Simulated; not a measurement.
# Calculations on SrC$_{2}$

**1. Relaxation**

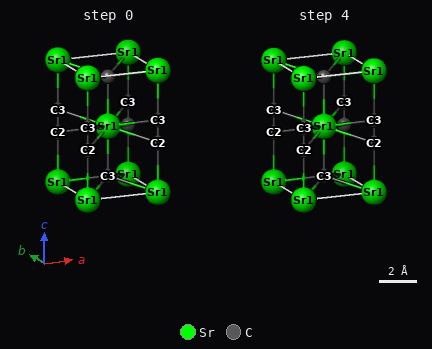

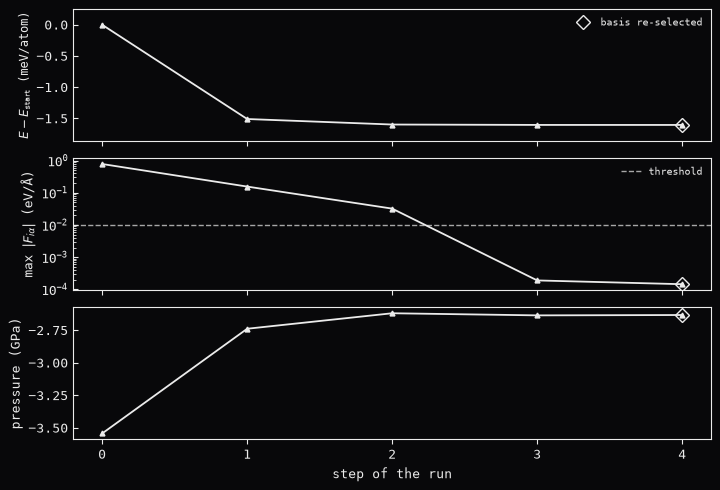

First and last geometry of a relaxation of crystalline SrC2 (set up in I4/mmm), with the history of the run. A ball-and-stick model of the conventional cell (2 times the calculation's cell), seen slightly off an axis. Lengths and directions refer to the drawn axes.

Case: volume × 1.06, shape and atoms relaxed.

Computed with an electronic-structure code, DFT PBEsol, scalar-relativistic, plane waves, PAW. (plane-wave cutoff 420 eV; k-point mesh 10 × 10 × 10; occupations gaussian; smearing width 0.02 eV; no spin polarisation; cell relaxed at fixed volume; force threshold 0.01 eV/Å; at most 30 steps)

> What do the curves and the structures tell?

It converged. No atom moves by more than 0.005 Å relative to the cell. The drawn cell changes at constant volume: a = b 4.138 → 4.146 Å (+0.2 %), c 6.850 → 6.821 Å (−0.4 %). Among the contacts that change: C2–C3 1.273 → 1.262 Å, Sr1–C2 2.788 → 2.779 Å, Sr1–C2 (another image) 2.994 → 2.999 Å. The space group stays I4/mmm (No. 139). After 3 accepted moves (4 points after the start) the energy has fallen by 1.6 meV per atom. Largest force component: 0.78 eV/Å at the start, 0.00015 eV/Å at the end. The pressure goes from −3.54 to −2.63 GPa. The SCF was repeated once at an unchanged geometry on a basis and grid sized afresh for the cell, which shifted the energy by less than 0.05 meV per atom at most. Cost: 20 s on 1 thread of Arm Neoverse V2, with other jobs on the host, peak memory 0.37 GiB.

**2. Relaxation**

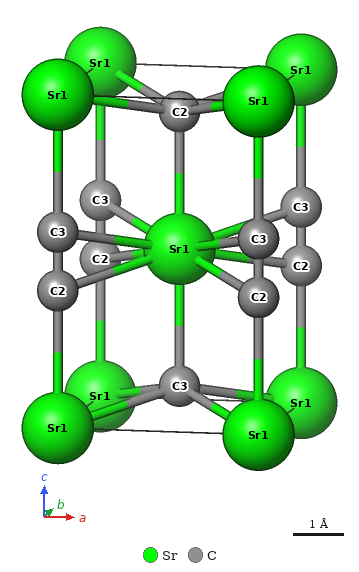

This is the input geometry for a relaxation of solid SrC2 (set up in I4/mmm) (coarse preliminary run). A ball-and-stick model of the conventional cell (2 times the calculation's cell), seen slightly off an axis. Lengths and directions refer to the drawn axes.

The calculation used DFT PBEsol, scalar-relativistic, plane waves, PAW.

Input file:
```yaml
crystal:
  lattice:
    - [-2.05715, 2.05715, 3.383]
    - [2.05715, -2.05715, 3.383]
    - [2.05715, 2.05715, -3.383]
  atoms:
    - { symbol: Sr, position: [0.0, 0.0, 0.0] }
    - { symbol: C, position: [0.412, 0.412, 0.0] }
    - { symbol: C, position: [0.588, 0.588, 0.0] }
basis:
  ecutwfc: 420
kpoints:
  mp_grid: { grid: [6, 6, 6] }
hamiltonian:
  xc: pbesol
scf:
  occupations: { method: gaussian, width: 0.1 }
output:
  forces: true
  stress: true
  eigenvalues: true
relax:
  adjacent_minimum: "off"
  f_tol: 0.05
  max_steps: 80
  cell: { stress_tol: 0.5 }
```

Launched with:
```bash
dft run input.yaml --threads 1 --pin off --max-ram 2560MiB --backend cpu --events-out ev --progress --plain --runs-dir out
```

### Where does the relaxation end?

Over 4 accepted moves (5 points after the start) the energy falls by 76.0 meV per atom. The largest force component goes from 6.6 to under 0.0001 eV/Å. Pressure: 5.01 GPa at the start and −0.07 GPa at the end. At 1 point the geometry stayed and the basis and grid were re-selected for the new cell (energy shift of 0.6 meV per atom at most each time). The largest moves relative to the cell, 0.036 Å, are those of C2 and C3. C2 goes along −c. Sr stays in place. Cell: a = b 4.114 → 4.053 Å (−1.5 %), c 6.766 → 6.745 Å (−0.3 %). Volume −3.3 %. Near-neighbour distances that change, for instance: C2–C3 1.191 → 1.260 Å, Sr1–C2 2.788 → 2.742 Å, Sr1–C2 (another image) 2.970 → 2.934 Å. The space group stays I4/mmm (No. 139). Cost: 8.6 s on 1 thread of Arm Neoverse V2, with other jobs on the host, peak memory 0.31 GiB.

After the run, drawn alike:

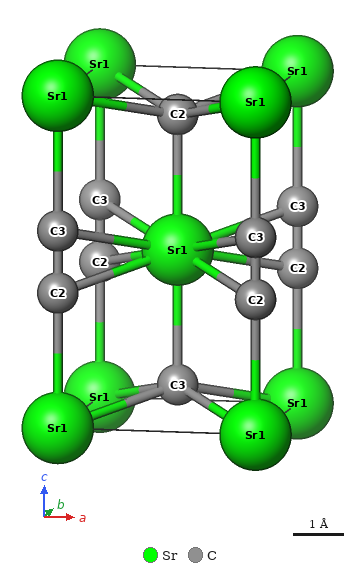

**3. A change**

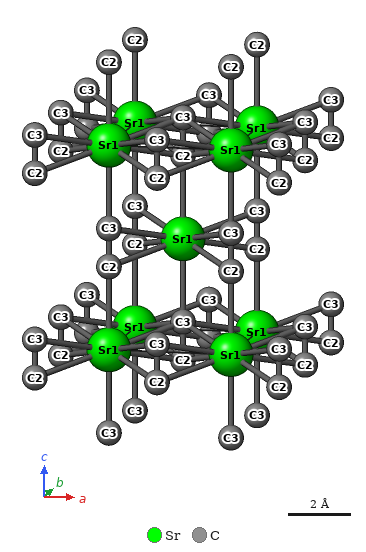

Reference structure: a crystal of SrC2 (set up in I4/mmm). Style: ball-and-stick. Shown: the conventional cell (2 times the calculation's cell), slightly off an axis. Lengths and directions refer to the drawn axes.

Level of theory: DFT PBEsol, scalar-relativistic, plane waves, PAW. (plane-wave cutoff 420 eV; k-point mesh 10 × 10 × 10; occupations gaussian; smearing width 0.02 eV; no spin polarisation)

Change: The volume is changed by −3.0 %. The cell's shape and the atoms are relaxed at that volume.

Input file:
```yaml
crystal:
  lattice:
    - [-2.0045610746, 2.0045610746, 3.338075858]
    - [2.0045610746, -2.0045610746, 3.338075858]
    - [2.0045610746, 2.0045610746, -3.338075858]
  atoms:
    - { symbol: Sr, position: [0.0, 0.0, 0.0] }
    - { symbol: C, position: [0.4065836858, 0.4065836858, 0.0] }
    - { symbol: C, position: [0.5934163142, 0.5934163142, 0.0] }
basis:
  ecutwfc: 420
kpoints:
  mp_grid: { grid: [10, 10, 10] }
hamiltonian:
  xc: pbesol
scf:
  occupations: { method: gaussian, width: 0.02 }
output:
  forces: true
  stress: true
  eigenvalues: true
relax:
  adjacent_minimum: "off"
  f_tol: 0.01
  max_steps: 30
  cell: { stress_tol: 0.1, fix: [volume] }
```

Launched with:
```bash
dft run input.yaml --threads 1 --pin off --max-ram 2560MiB --backend cpu --events-out ev --progress --plain --runs-dir out
```

What does the calculation give for the changed structure?

The volume changes by −3.0 %, with a = b 4.050 → 4.002 Å (−1.2 %), c 6.744 → 6.701 Å (−0.6 %). No atom moves by more than 0.005 Å relative to the cell. Near-neighbour distances before and after: C–Sr 2.932 → 2.899 Å, C–Sr 2.742 → 2.721 Å. The space group stays I4/mmm (No. 139). It costs 2.8 meV per atom. The pressure goes from 0.0 to 1.7 GPa.
